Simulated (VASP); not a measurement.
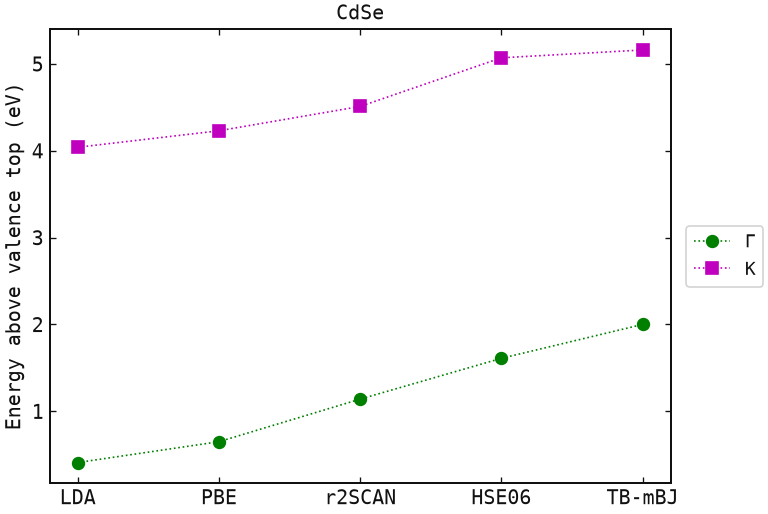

Lowest conduction level at each named k point, counted from the valence-band top at Γ, by several methods on one cell of wurtzite CdSe, space group P6_3mc (No. 186), 4 atoms in the cell; a = 4.310 Å, c = 7.035 Å (hexagonal axes). All runs are without spin-orbit coupling and carry no moments.

| method | program | Γ (eV) | K (eV) |
| --- | --- | --- | --- |
| LDA | VASP | 0.41 | 4.04 |
| PBE | VASP | 0.65 | 4.23 |
| r2SCAN | VASP | 1.14 | 4.51 |
| HSE06 | VASP | 1.61 | 5.07 |
| TB-mBJ | VASP | 2.00 | 5.16 |

Question: Estimate the PBE0 values. It was run as: PBE0, VASP PAW PBE potentials, release 64 (Cd, Se), 6×6×3 k mesh, 520 eV cutoff, Gaussian smearing of 0.03 eV (VASP).

Answer: PBE0 keeps the long-range exact exchange that HSE06 screens off, so it lies above HSE06, here by 0.59 eV at Γ. PBE0 gives 2.20 eV at Γ and 5.72 eV at K, which is +1.55 eV from PBE at Γ.

Question: Does PBE0 shift these levels rigidly from PBE?

Answer: The shifts are +1.55 eV at Γ and +1.49 eV at K: a spread of 0.07 eV on a mean of 1.52 eV, so one shift describes them well.

Question: How do the methods rank at Γ?

Answer: From low to high: LDA 0.41, PBE 0.65, r2SCAN 1.14, HSE06 1.61, TB-mBJ 2.00, PBE0 2.20 eV.

Settings. LDA: VASP PAW LDA potentials, release 64 (Cd, Se), 9×9×4 k mesh, 520 eV cutoff, Gaussian smearing of 0.03 eV (VASP). PBE: VASP PAW PBE potentials, release 64 (Cd, Se), 9×9×4 k mesh, 520 eV cutoff, Gaussian smearing of 0.03 eV (VASP 6.6.1). r2SCAN: VASP PAW PBE potentials, release 64 (Cd, Se), 9×9×4 k mesh, 520 eV cutoff, Gaussian smearing of 0.03 eV (VASP 6.6.1). HSE06: VASP PAW PBE potentials, release 64 (Cd, Se), 6×6×3 k mesh, 520 eV cutoff, Gaussian smearing of 0.03 eV (VASP 6.6.1). TB-mBJ: VASP PAW PBE potentials, release 64 (Cd, Se), 9×9×4 k mesh, 520 eV cutoff, Gaussian smearing of 0.03 eV (VASP).

These are six of the 8 methods that were run on this cell. Spin-orbit coupling is left out, which matters for Se. The cell was derived from a database entry in an earlier step, so it needn't be the measured one. r2SCAN, HSE06, TB-mBJ and PBE0: the PAW data sets were made with another functional. LDA, GGA and most meta-GGA functionals understate gaps. TB-mBJ: this is a model potential built to give gaps, with no total energy.

Wall times with 4 atoms in the input: LDA band structure, 1.7 min on 2 MPI ranks; PBE band structure, 1.9 min on 2 MPI ranks; TB-mBJ band structure, 5 min on 2 MPI ranks; r2SCAN band structure, 7.7 min on 2 MPI ranks; PBE0 band structure, 15 min on 4 MPI ranks; HSE06 band structure, 17 min on 4 MPI ranks. They ran on Intel Xeon 6975P-C (Granite Rapids) or Intel Xeon Platinum 8559C (Emerald Rapids). Launch command of the longest: `mpirun -np 4 vasp_std > vasp.out`. This isn't a like-for-like benchmark. The hosts were shared with other jobs, which can slow a run.
